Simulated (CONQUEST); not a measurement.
## TaAs: 7 runs along one coordinate

System: TaAs (I4₁md, 8 atoms in the cell).
Method: Kohn-Sham DFT of a periodic cell, PBE, PseudoDojo NC PBE, no spin polarisation (CONQUEST 1.3).

The 7 runs differ only in the geometry, by an even scaling of the cell at fixed fractional positions. The structure derives from a Materials Project entry.

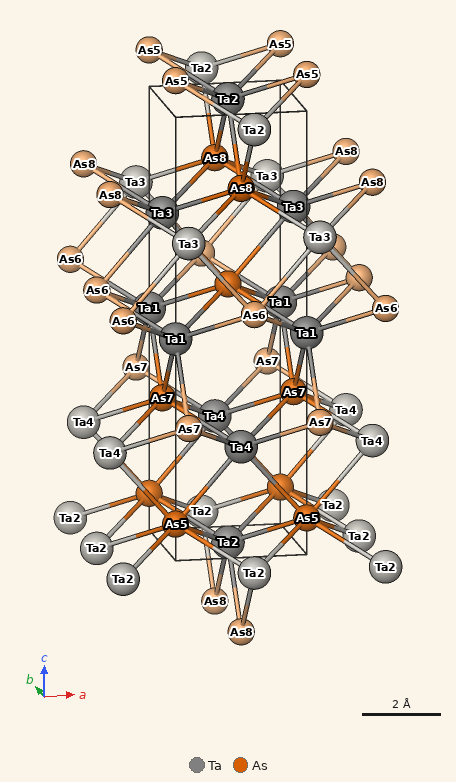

Figure 1. The structure of run 4 (ball-and-stick view of the cell of the calculation, seen slightly off an axis; neighbours outside the cell are drawn fainter; atoms are numbered from 1 in the order of the input).

### Input of run 4
```
IO.Title TaAs
IO.Coordinates coords.dat
IO.FractionalAtomicCoords T
IO.Iprint 2
IO.Iprint_init 1
General.NumberOfSpecies 2
General.PseudopotentialType hamann
AtomMove.TypeOfRun static
AtomMove.FullStress T
Grid.PointsAlongX 36
Grid.PointsAlongY 36
Grid.PointsAlongZ 120
DM.SolutionMethod diagon
Diag.MPMesh T
Diag.GammaCentred T
Diag.MPMeshX 8
Diag.MPMeshY 8
Diag.MPMeshZ 3
Diag.kT 0.00183747
minE.SCTolerance 1e-6
SC.MaxIters 100
IO.AtomChargeOutput T
%block ChemicalSpeciesLabel
1 180.950 Ta
2 74.920 As
%endblock
```

Command:
```bash
OMP_NUM_THREADS=1 Conquest
```

Lattice vectors (Å) and fractional positions of run 4:
```
   3.443627    0.000000    0.000000
   0.000000    3.443627    0.000000
   0.000000    0.000000   11.735883
Ta  0.000000  0.000000  0.499967
Ta  0.500000  0.500000  0.999967
Ta  0.000000  0.500000  0.749967
Ta  0.500000  0.000000  0.249967
As  0.000000  0.000000  0.082632
As  0.500000  0.500000  0.582632
As  0.000000  0.500000  0.332632
As  0.500000  0.000000  0.832632
```

Run 2 has the same physical settings and fractional positions; its lattice vectors (Å) are:
```
   3.397086    0.000000    0.000000
   0.000000    3.397086    0.000000
   0.000000    0.000000   11.577271
```

### Results, with one run withheld

```csv
run,volume per atom (Å³),"free energy per atom, from the lowest run given (meV)",pressure (GPa)
1,16.353,78.27,18.85
2,16.700,?,?
3,17.048,20.18,8.38
4,17.396,6.28,4.56
5,17.744,0.00,1.14
6,18.092,1.48,−2.49
7,18.440,10.49,−5.64
```

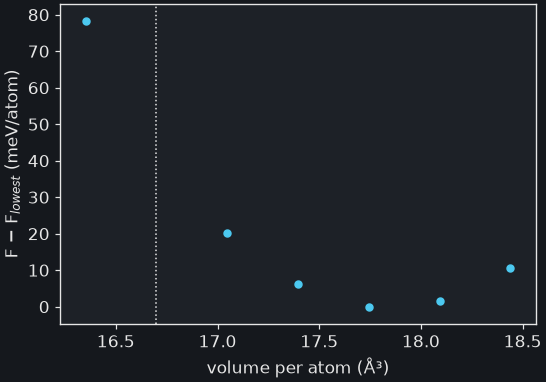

Figure 2. Free energy per atom of the runs given; the dotted line marks run 2.

Estimate the energy of run 2 from the others.

A cubic polynomial in V^(−2/3) (the Birch–Murnaghan form), fitted to the 6 runs given, misses them by at most 0.32 meV per atom. With x = V^(−2/3) − 0.14842 Å⁻², it reads F = 3.572 + 3982.8 x + 1.0309e+06 x² − 946.36 x³ (meV per atom). At run 2 it gives 44.22 meV per atom, and the run itself gives 43.44. The slope of the fit gives a pressure −dF/dV of 13.26 GPa there, and the run prints 13.32 GPa. The two needn't agree exactly: the fit is approximate, and the printed stress carries an error of its own. The fit has its minimum at 17.836 Å³ per atom, where V d²F/dV² gives 177 GPa. Cell shape and fractional positions are held, so this is the stiffness under even scaling; the relaxed bulk modulus wasn't computed.

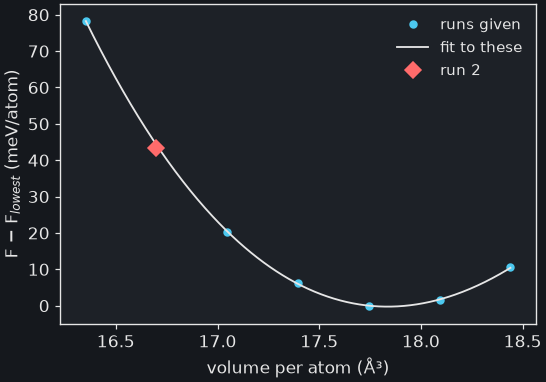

Figure 3. The fit and the withheld run.

### Some lines of the output (run 2)
```
[...]
          DFT Total Energy                 :      -684.715529662254653 Ha
          Free Energy (E-TS)               :      -684.721120522110596 Ha
          DFT Total Energy                 :      -684.719533715429975 Ha
          Free Energy (E-TS)               :      -684.720701562068257 Ha
          DFT Total Energy                 :      -684.720167266378553 Ha
          Free Energy (E-TS)               :      -684.720692398258961 Ha
          DFT Total Energy                 :      -684.720177299644661 Ha
          Free Energy (E-TS)               :      -684.720692356092513 Ha
          DFT Total Energy                 :      -684.720177136478583 Ha
          Free Energy (E-TS)               :      -684.720692267407571 Ha
          DFT Total Energy                 :      -684.720177367390079 Ha
      | Free Energy as E-TS      =      -684.720692267407571 Ha
      |* DFT total energy        =      -684.720177367390079 Ha
    force: Average pressure:     13.31511646 GPa
```

Notes: Spin–orbit coupling is left out, which matters for Ta. With a small basis of atomic orbitals these values can differ much from converged plane-wave results.

Timing: 7 timed runs behind this (PBE equation of state) took 2.6 to 2.9 min of wall time each (median 2.7 min), on one thread of Intel Xeon Platinum 8488C (Sapphire Rapids). The hosts were shared with other jobs.
